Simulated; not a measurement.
# LiMnO2: magnetic order and moments

Aim, for LiMnO2: compute exchange couplings, then find which magnetic order is lowest.

Computed with an electronic-structure code (DFT PBE+U, scalar-relativistic, plane waves, PAW, unless a step's input says otherwise).

1 further run of the same task is left out (it didn't finish).

## Step 1: The starting structure

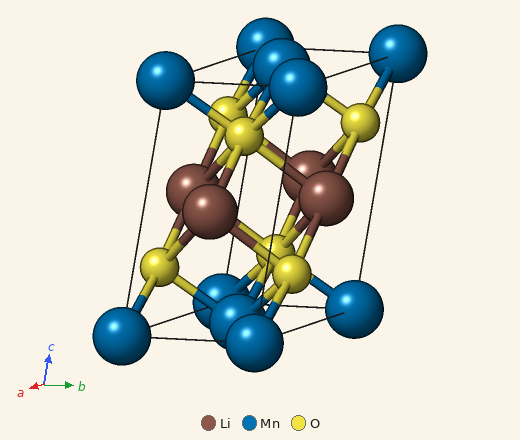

Start, viewed slightly off an axis; lithium brown, manganese blue, oxygen yellow. Atoms on the faces are drawn again on the opposite ones. The cell drawn here is the conventional one.

Coordinates:

```cif
data_structure
_symmetry_space_group_name_H-M 'P 1'
_symmetry_Int_Tables_number 1
_cell_length_a 3.0617
_cell_length_b 3.0617
_cell_length_c 5.3578
_cell_angle_alpha 113.119
_cell_angle_beta 113.119
_cell_angle_gamma 54.628
_cell_volume 36.74
loop_
_atom_site_label
_atom_site_type_symbol
_atom_site_fract_x
_atom_site_fract_y
_atom_site_fract_z
_atom_site_occupancy
Li1 Li 0.50000 0.50000 0.50000 1
Mn1 Mn 0.00000 0.00000 0.00000 1
O1 O 0.72637 0.72637 0.23377 1
O2 O 0.27363 0.27363 0.76623 1
```

The structure comes from the Materials Project (structure only); it is used as listed.

## Step 2: The base input

input.yaml

```yaml
crystal:
  lattice:
    - [2.7203706519, -1.404937245, 0.0]
    - [2.7203706519, 1.404937245, 0.0]
    - [-2.3676886048, 0.0, 4.8062556516]
  atoms:
    - { symbol: Li, position: [0.5, 0.5, 0.5] }
    - { symbol: Mn, position: [0.0, 0.0, 0.0], spin: 3.64 }
    - { symbol: O, position: [0.72637246, 0.72637246, 0.23376538] }
    - { symbol: O, position: [0.27362754, 0.27362754, 0.76623462] }
basis:
  ecutwfc: 420
kpoints:
  mp_grid: { grid: [12, 12, 6] }
hamiltonian:
  xc: pbe
  hubbard: { sites: [{ species: Mn, l: d, u_eff: 3.9 }] }
scf:
  occupations: { method: gaussian, width: 0.02 }
output:
  forces: true
  stress: true
  eigenvalues: true
  populations: true
magnetization:
  spin_polarized: true
```

Its results, from an earlier run: -1309.7693 eV/atom at zero smearing, pressure 7.85 GPa, largest force 0.354 eV/Å, gap on the mesh 1.38 eV, site moments Mn +3.31 μB, in 13 SCF cycles and 21 s.

## Step 3: Magnetic force theorem (ferromagnetic)

Edit input.yaml of step 2 so:

```diff
@@ -7,3 +7,3 @@
     - { symbol: Li, position: [0.5, 0.5, 0.5] }
-    - { symbol: Mn, position: [0.0, 0.0, 0.0], spin: 3.64 }
+    - { symbol: Mn, position: [0.0, 0.0, 0.0], spin: 4.0 }
     - { symbol: O, position: [0.72637246, 0.72637246, 0.23376538] }
@@ -18,3 +18,3 @@
 scf:
-  occupations: { method: gaussian, width: 0.02 }
+  occupations: { method: fermi_dirac, width: 0.05 }
 output:
@@ -24,2 +24,6 @@
   populations: true
+  eigenstates:
+    nscf_kmesh: { grid: [10, 10, 6] }
+    top_band: c30
+    exchange_couplings: { magnetic: [{ species: Mn }] }
 magnetization:
```

Command:

```sh
$ dft run input.yaml --threads 1 --pin off --max-ram 2560MiB --backend cpu --events-out ev --progress --plain --runs-dir out
```

What it wrote:

```text
Warning: RAYON_NUM_THREADS=1 ignored (pool sized by the plan → 1); use --threads N
Li: projections on atomic orbitals take those of the free atom 1s2 2s1, of charge +0.00 (hamiltonian.pseudopotentials.projection_atoms); the dataset's partial waves leave at most 8.9e-11 of an orbital's norm unspanned inside its sphere
Mn: projections on atomic orbitals take those of the free atom [Ne] 3s2 3p6 3d5 4s2, of charge +0.00 (hamiltonian.pseudopotentials.projection_atoms); the dataset's partial waves leave at most 9.0e-7 of an orbital's norm unspanned inside its sphere
O: projections on atomic orbitals take those of the free atom [He] 2s2 2p4, of charge +0.00 (hamiltonian.pseudopotentials.projection_atoms); the dataset's partial waves leave at most 1.9e-8 of an orbital's norm unspanned inside its sphere
Engine: dft, x86_64-unknown-linux-gnu
Pseudopotentials: kind: paw
Pseudopotential: Li, paw, valence charge 3, recommended cutoff 420 eV (normal), Li.paw
Pseudopotential: Mn, paw, valence charge 15, recommended cutoff 420 eV (normal), Mn.paw
Pseudopotential: O, paw, valence charge 6, recommended cutoff 420 eV (normal), O.paw
Functional definition: PBE
  parameter kappa = 0.804
  parameter beta = 0.06672455060314922
  exchange = pbe_x(kappa = kappa, mu = beta*pi^2/3)
  correlation = pbe_c(beta = beta)
Crystal: 4 atoms, lattice volume = 36.739 Å³
Basis set: ecut = 420 eV, 715 PW (Γ), exchange–correlation on 48×48×72 points (8 copies of the dense FFT grid, shifted against one another)
Bands: 21, of which v1, the nominal top of the filled ones, is band 15 counted from 1 (14 counted from 0)
Symmetry: 4 space group operations
Space group: C2/m (ITA 12), of the structure as read, at distance tolerance 3.3e-5 Å
Magnetic group: BNS 12.58 (UNI 65), of the structure as read, at distance tolerance 3.3e-5 Å
k-points: 242 of 864
Non-local potential: Li, projectors of the file, l = 0: 3, l = 1: 2, l = 2: 1
Non-local potential: Mn, projectors of the file, l = 0: 3, l = 1: 2, l = 2: 3, l = 3: 1
Non-local potential: O, projectors of the file, l = 0: 2, l = 1: 2, l = 2: 1
PAW form: soft (Blöchl's): semilocal exchange-correlation on the pseudo side does not see the compensation charge
PAW one-centre angular grid: Li, 110 points (default); XC on 64 Gauss nodes
PAW one-centre angular grid: Mn, 590 points (default); XC on 64 Gauss nodes
PAW one-centre angular grid: O, 110 points (default); XC on 64 Gauss nodes
Initial density: superposition of atomic densities (chi_scale 0.1, normalization cell, long waves kept (reshape's long-wave potential 0.13 eV rms))
Starting moments: Σ|m| = 4 μB on 1 of 4 sites
Initial wavefunctions: pseudopotential atomic-orbital guess
Functional: x = pbe(κ = 0.804, μ = 0.2195149727645171), c = pbe(β = 0.06672455060314922)
SCF iter   1: F=—  HF=-5240.604197 eV  |F-HF|=—  |Δ(HF+E_count)|=         —  Δρ=1.20e-1 (↑1.20e-1 ↓1.03e-1)  dr2=1.66e1  dr2_m=2.03e-1  M=3.989 μB ∫|m|=4.098 μB  β_m=1.00  ethr=3.10e-3  ⟨swp⟩=4.3  Hψ=38414  notcnv=0
preconditioner: auto → Kerker (q_TF=auto, 2.638 Å⁻¹)  [metal: Δε(μ)=0.009 eV  Ē_g=12.484 eV  σ=0.050 eV  W_gap=0.05  n_scr=16 (ndim 8)  ℏωp=27.4 eV  f_vac=0.000  D(μ)=0.98/eV (n_scr^D=2)]
spin=Collinear: Kerker preconditioning applied to the charge; magnetization (m = ρ↑ − ρ↓) channel mixes plain (no charge-response kernel on spin).
SCF iter   2: F=—  HF=-5238.656791 eV  |F-HF|=—  |Δ(HF+E_count)|=    1.95e0  Δρ=4.56e-2 (↑4.56e-2 ↓2.39e-2)  dr2=8.06e-1  dr2_m=2.41e-1  M=4.000 μB ∫|m|=4.260 μB  β_m=1.00  ethr=3.10e-3  ⟨swp⟩=3.0  Hψ=25829  notcnv=0  defer=243
preconditioner: auto → none  [insulator: Δε(μ)=0.396 eV  Ē_g=13.084 eV  σ=0.050 eV  W_gap=0.96  n_scr=16 (ndim 8)  ℏωp=27.4 eV  f_vac=0.000  D(μ)=0.01/eV (n_scr^D=0)  ε∞_Penn≈5.4]
SCF iter   3: F=—  HF=-5238.651738 eV  |F-HF|=—  |Δ(HF+E_count)|=   5.05e-3  Δρ=1.79e-2 (↑1.79e-2 ↓1.16e-2)  dr2=1.40e-1  dr2_m=9.69e-3  M=4.000 μB ∫|m|=4.263 μB  β_m=1.00  ethr=2.69e-3  ⟨swp⟩=2.7  Hψ=17066  notcnv=0  defer=243
SCF iter   4: F=—  HF=-5238.846995 eV  |F-HF|=—  |Δ(HF+E_count)|=   1.95e-1  Δρ=9.65e-3 (↑9.65e-3 ↓6.26e-3)  dr2=2.58e-2  dr2_m=2.11e-3  M=4.000 μB ∫|m|=4.245 μB  β_m=0.30  ethr=4.68e-4  ⟨swp⟩=2.7  Hψ=17606  notcnv=0  defer=246
Mixer restart at iter 4: flushing history
spin-set hold released at iteration 4 (site moments contracting): the magnetisation degrees of freedom join the quasi-Newton model from the next iteration; the mixer history was flushed
SCF iter   5: F=—  HF=-5238.945688 eV  |F-HF|=—  |Δ(HF+E_count)|=   9.87e-2  Δρ=7.85e-3 (↑7.85e-3 ↓4.19e-3)  dr2=1.46e-2  dr2_m=2.60e-3  M=4.000 μB ∫|m|=4.225 μB  β_m=0.65  ethr=8.61e-5  ⟨swp⟩=2.1  Hψ=15139  notcnv=0  defer=250
SCF iter   6: F=—  HF=-5239.076062 eV  |F-HF|=—  |Δ(HF+E_count)|=   1.30e-1  Δρ=5.24e-3 (↑1.85e-3 ↓5.24e-3)  dr2=1.04e-2  dr2_m=2.40e-3  M=4.000 μB ∫|m|=4.154 μB  β_m=0.67  ethr=4.87e-5  ⟨swp⟩=2.9  Hψ=22028  notcnv=0  defer=261
SCF iter   7: F=—  HF=-5239.079797 eV  |F-HF|=—  |Δ(HF+E_count)|=   3.73e-3  Δρ=6.68e-3 (↑6.68e-3 ↓2.07e-3)  dr2=2.44e-2  dr2_m=2.39e-3  M=4.000 μB ∫|m|=4.142 μB  β_m=0.57  ethr=3.46e-5  ⟨swp⟩=2.4  Hψ=20360  notcnv=0  defer=348
SCF iter   8: F=—  HF=-5239.077267 eV  |F-HF|=—  |Δ(HF+E_count)|=   2.53e-3  Δρ=1.73e-3 (↑8.78e-4 ↓1.73e-3)  dr2=1.52e-3  dr2_m=2.91e-4  M=4.000 μB ∫|m|=4.128 μB  β_m=0.56  ethr=3.46e-5  ⟨swp⟩=2.4  Hψ=18359  notcnv=0  defer=370
SCF iter   9: F=—  HF=-5239.077243 eV  |F-HF|=—  |Δ(HF+E_count)|=   2.43e-5  Δρ=7.15e-4 (↑4.19e-4 ↓7.15e-4)  dr2=4.45e-5  dr2_m=1.06e-4  M=4.000 μB ∫|m|=4.123 μB  β_m=0.71  ethr=5.08e-6  ⟨swp⟩=2.2  Hψ=15805  notcnv=0  defer=370
SCF iter  10: F=—  HF=-5239.077319 eV  |F-HF|=—  |Δ(HF+E_count)|=   7.59e-5  Δρ=1.11e-4 (↑8.57e-5 ↓1.11e-4)  dr2=3.87e-6  dr2_m=2.36e-6  M=4.000 μB ∫|m|=4.118 μB  β_m=0.86  ethr=1.48e-7  ⟨swp⟩=2.0  Hψ=16662  notcnv=0  defer=370
iter 11 did not close the SCF: its close was put off for a magnetic moment that had not settled (scf_convergence_deferred on its scf_iter line)
SCF iter  11: F=-5239.077320 eV  HF=-5239.077320 eV  |F-HF|=1.85e-8  |Δ(HF+E_count)|=   7.60e-7  Δρ=1.64e-5 (↑1.58e-5 ↓1.64e-5)  dr2=3.23e-8  dr2_m=8.23e-8  M=4.000 μB ∫|m|=4.117 μB  β_m=0.93  ethr=3.33e-10  ⟨swp⟩=6.1  Hψ=50628  notcnv=0
SCF iter  12: F=-5239.077320 eV  HF=-5239.077320 eV  |F-HF|=2.79e-8  |Δ(HF+E_count)|=   6.33e-8  Δρ=5.51e-6 (↑5.51e-6 ↓4.89e-6)  dr2=3.33e-8  dr2_m=3.09e-9  M=4.000 μB ∫|m|=4.117 μB  ethr=1.08e-10  ⟨swp⟩=2.2  Hψ=34285  notcnv=0
SCF 1 converged in 12 iterations: F = -5239.077320 eV  dr2 = 3.33e-8
NSCF: frozen V_eff on 172 k-points
Exchange couplings: 0 of 2 parts done
Exchange couplings: 1 of 2 parts done
Exchange couplings: 0 of 7 parts done
Exchange couplings: 1 of 7 parts done
Exchange couplings: 2 of 7 parts done
Exchange couplings: 3 of 7 parts done
Exchange couplings: 4 of 7 parts done
Exchange couplings: 5 of 7 parts done
Exchange couplings: 6 of 7 parts done
SCF converged after 12 iterations
Magnetization: 4.0000 μB (17.0000 up, 13.0000 down)
Absolute magnetization: 4.1257 μB (∫|ρ↑−ρ↓|, with the PAW one-centre terms)
Spin contamination: 0.0517 ħ² per cell (⟨S²⟩ above its minimum at these occupations)
Per-site moments (μB) at R_I (Å): [(-0.00021597954112127963, 0.8601404236852913), (3.3096715897241697, 0.7930381028681199), (0.04066818900125101, 0.7930381028681199), (0.04066818900125149, 0.79303810286812)]
Free energy (F): -5239.077320 eV
Harris-Foulkes:  -5239.077320 eV  (|F-HF|=2.79e-8)
Internal energy: -5239.077320 eV  (E = F + TS)
E sigma→0 (E₀):  -5239.077320 eV
Entropy (-TS):   -0.000000 eV (-0.000 meV/atom)
Fermi energy:    10.009088 eV
--- Per-component energies (eV) ---
  E_band       = -388.941279
  E_kinetic    = 672.830591
  E_local      = -3205.288046  (includes V_loc(G=0)·N_el)
  E_nonlocal   = 308.192732
  E_hartree    = 1285.549306
  E_xc         = -272.073210
  E_vxc        = -347.748795  (∫ρ·V_xc dr)
  E_hubbard    = 1.558682  (on-site DFT+U / exact-exchange correction)
  E_vhub       = -6.829201  (the Hubbard potential's part of the band-sum identity)
  E_paw        = -1637.396901  (= ΣΔE_a)
  E_vpaw       = -381.201651  (= ΣTr[D̂ρ^β])
  E_aug_tail   = 0.004915  (compensation charges beyond the density's cutoff)
  E_ewald      = -2392.455389
  E_smearing   = -0.000000  (= −TS)
  E_closure    = 0.000000  (closes the sum)
  Σ components = -5239.077320   (vs F -5239.077320, Δ=0.00e0)
--- Forces (eV/Å), atoms counted from 1 ---
  atom   1  Li     0.00000000     0.00000000     0.00000000
  atom   2  Mn     0.00000000     0.00000000     0.00000000
  atom   3  O      0.13002920     0.00000000     0.32878713
  atom   4  O     -0.13002920     0.00000000    -0.32878713
  max |Σ_I F_I| component: 0.00e0 eV/Å
--- Stress (GPa, compression-positive) ---
        6.632777       0.000000       1.612299
        0.000000       9.899136       0.000000
        1.612306       0.000000       7.031050
  P = ⅓ Tr σ = 7.8543 GPa (78.543 kbar)
--- Band table (eV; the first three rows and the last of 484) ---
  k-point 0 ↑: bands = ["-72.3705", "-41.1438", "-41.0799", "-40.9328", "-34.8193", "-9.6488", "-8.2158", "1.8764", "2.9766", "4.0747", "4.9294", "5.0845", "6.8399", "7.6397", "7.6730", "7.7298", "9.1794", "11.6507", "14.1381", "16.0523", "21.9643"]
  k-point 1 ↑: bands = ["-72.3704", "-41.1439", "-41.0799", "-40.9328", "-34.8191", "-9.6114", "-8.2720", "1.9992", "2.9860", "4.0780", "4.9372", "5.0884", "6.7122", "7.5560", "7.6253", "7.6654", "9.2182", "11.6519", "14.4017", "16.1809", "21.7682"]
  k-point 2 ↑: bands = ["-72.3702", "-41.1440", "-41.0799", "-40.9328", "-34.8186", "-9.5265", "-8.3940", "2.2669", "3.0140", "4.0845", "4.9621", "5.0965", "6.3551", "7.3528", "7.5962", "7.6026", "9.2833", "11.6544", "14.9607", "16.4235", "21.4797"]
  k-point 241 ↓: bands = ["-68.1250", "-37.2417", "-37.1780", "-36.3749", "-34.8030", "-8.5835", "-8.0178", "3.9698", "4.5992", "5.2426", "5.3937", "6.7777", "7.1337", "12.0772", "13.2033", "13.5132", "13.8144", "13.9043", "18.5656", "19.2437", "21.2558"]
Occupation matrices written to <dir>
--- Löwdin populations: 4 sites ---
  site symbol       q [e]    m [muB]
     0     Li      2.2864     0.0065
     1     Mn     13.6237     3.8389
     2      O      6.9560     0.0675
     3      O      6.9560     0.0675
  spilling = 0.005930 (of n_electrons = 30.000000)
```

It took 3.8 min on 1 thread of AMD EPYC 9R45 (Zen 5), shared host; peak memory 1.2 GiB.

From exchange_couplings.tsv, on a 10×10×6 mesh, for E = −Σ J e·e over ordered pairs of unit vectors, so positive J favours parallel moments. Site moments: Mn +3.31 μB.

```
atom  partner  distance (Å)  J (meV)  count
 Mn2      Mn2          2.81   -11.33      2
 Mn2      Mn2          3.06    -2.92      4
 Mn2      Mn2          5.02     0.05      4
 Mn2      Mn2          5.02     0.04      4
 Mn2      Mn2          5.36    -0.06      2
 Mn2      Mn2          5.44    -0.07      2
 Mn2      Mn2          5.62    -0.31      2
 Mn2      Mn2          5.71    -0.18      2
 Mn2      Mn2          6.05     0.07      4
 Mn2      Mn2          6.12     0.14      4
 Mn2      Mn2          6.36    -0.02      4
 Mn2      Mn2          6.40     0.05      4
 Mn2      Mn2          7.14    -0.01      4
 Mn2      Mn2          7.53     0.00      4
 Mn2      Mn2          7.66     0.00      4
 Mn2      Mn2          7.76     0.00      4
```

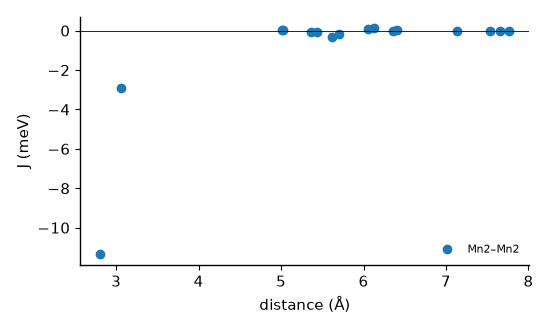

Exchange couplings against distance.

(Part 1 of 3 ends here.)
